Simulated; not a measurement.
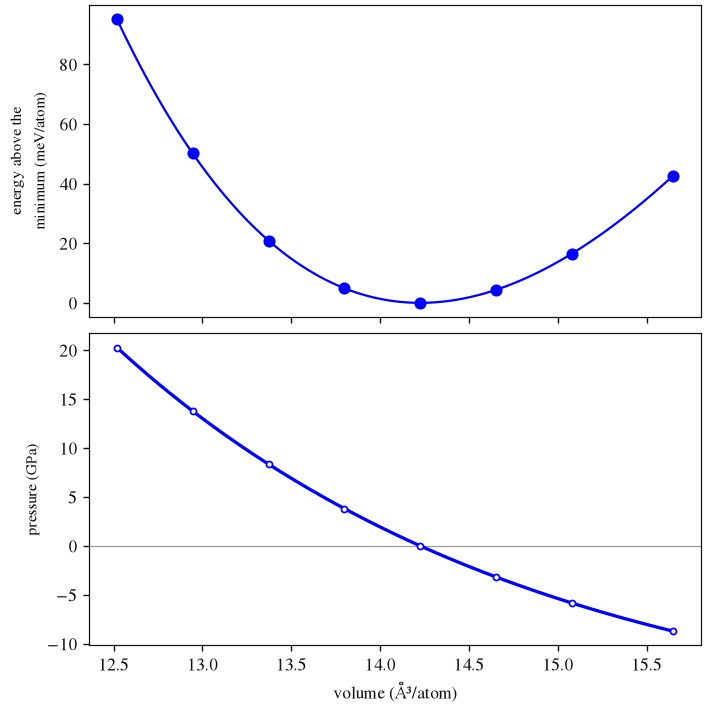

The figure shows the energy above the minimum and pressure against volume for MgCu₄Sn, space group F-43m (No. 216).

Cell as given: a = 4.942 Å, b = 4.942 Å, c = 4.942 Å, α = 60.00°, β = 60.00°, γ = 60.00°; 6 atoms.

Method: third-order Birch-Murnaghan fit to density functional energies at scaled volumes of the given relaxed cell, shape and atoms relaxed at each volume (as far as symmetry leaves them free); energies count from the fitted minimum; plane waves with PAW datasets, Γ-centred k mesh. Level: r2SCAN, no spin polarisation.

wave cutoff 500 eV; k mesh 10×10×10; occupations Gaussian; smearing width 0.1 eV.

The numbers behind the figure:

| volume (Å³/atom) | energy above the minimum (meV/atom) | pressure (GPa) |
| --- | --- | --- |
| 12.520 | 95.1 | 20.25 |
| 12.946 | 50.1 | 13.76 |
| 13.373 | 20.8 | 8.34 |
| 13.800 | 4.9 | 3.80 |
| 14.227 | 0.0 | −0.01 |
| 14.654 | 4.4 | −3.19 |
| 15.081 | 16.5 | −5.85 |
| 15.650 | 42.6 | −8.72 |

Wall-clock times with 6 atoms in the input, where recorded: r2SCAN relaxation (7 runs), 75 s to 1.7 min each; r2SCAN cell relaxation, 3.4 min. They ran on one thread of virtual AMD Turin (Zen 5). Each time covers all that its run computed. The hosts were shared, and the program was a development build.
